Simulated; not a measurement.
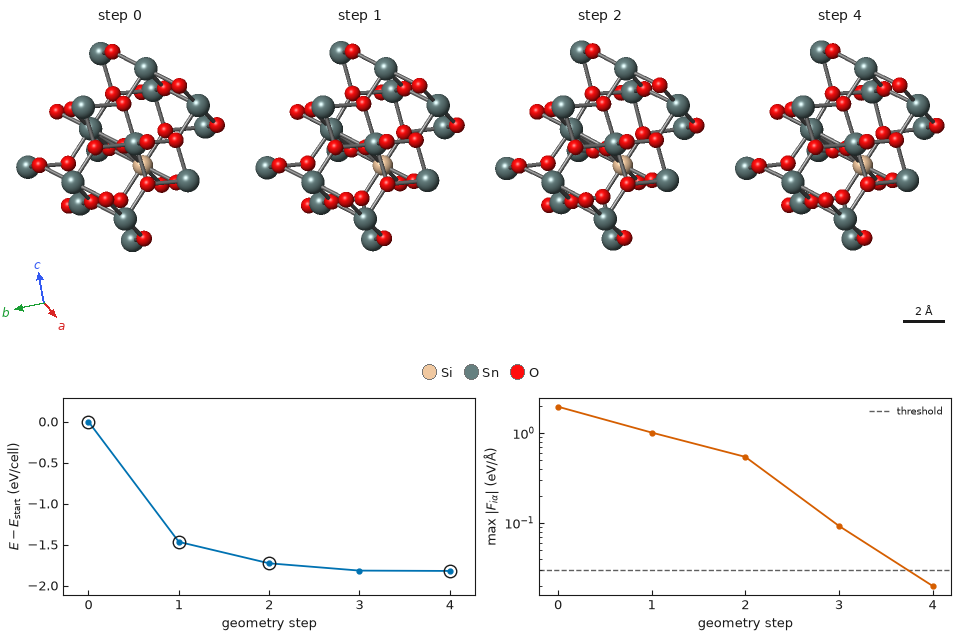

Frames of a relaxation of a defect cell of composition SiSn$_{15}$O$_{32}$, marked on the history of the run. A ball-and-stick model of the atoms within 5.0 Å of the atom that moves most (axes of the cell of the calculation (origin shifted)), seen from a free direction.

All numbers below come from DFT PBE, scalar-relativistic, plane waves, PAW. Set-up: plane-wave cutoff 420 eV; k-point mesh 2 × 2 × 2; occupations gaussian; smearing width 0.02 eV; mesh shifted by (0.5, 0.5, 0.5); no spin polarisation; atoms relaxed in a fixed cell; force threshold 0.03 eV/Å; at most 40 steps.

What happens along the run?

The energy falls by 1.821 eV per cell of the calculation in 4 geometry steps. The largest force component goes from 2 to 0.02 eV/Å. The largest moves, 0.22 Å, are those of O atoms. Largest moves by element: O 0.22 Å, Sn 0.09 Å. Si stays in place. The lattice vectors keep their values. Among the contacts that change: O–Si 2.089 → 1.876 Å, O–Si 2.093 → 1.907 Å, O–Sn 2.093 → 2.161 Å, Si–Sn 3.238 → 3.171 Å. Among the angles between lasting bonds that change: Sn–O–Sn 129.2° → 120.2°, O–Sn–O 78.4° → 70.1°, Si–O–Sn 129.2° → 135.7°. The run took 47 s on 8 threads of Arm Neoverse V1, on a shared host, peak memory 2.3 GiB. From step 0 to 1: O atoms move most (0.14 Å), energy −1.466 eV per cell of the calculation. From step 1 to 2: O atoms move most (0.12 Å), energy −0.261 eV per cell of the calculation. From step 2 to 4: O atoms move most (0.04 Å), energy −93.1 meV per cell of the calculation.

```json
{"step": "0", "E − E(0), meV/atom": "0.00", "largest force component, eV/Å": "1.9653"}
{"step": "1", "E − E(0), meV/atom": "-30.54", "largest force component, eV/Å": "1.0131"}
{"step": "2", "E − E(0), meV/atom": "-35.99", "largest force component, eV/Å": "0.5435"}
{"step": "3", "E − E(0), meV/atom": "-37.84", "largest force component, eV/Å": "0.0926"}
{"step": "4", "E − E(0), meV/atom": "-37.93", "largest force component, eV/Å": "0.0199"}
```
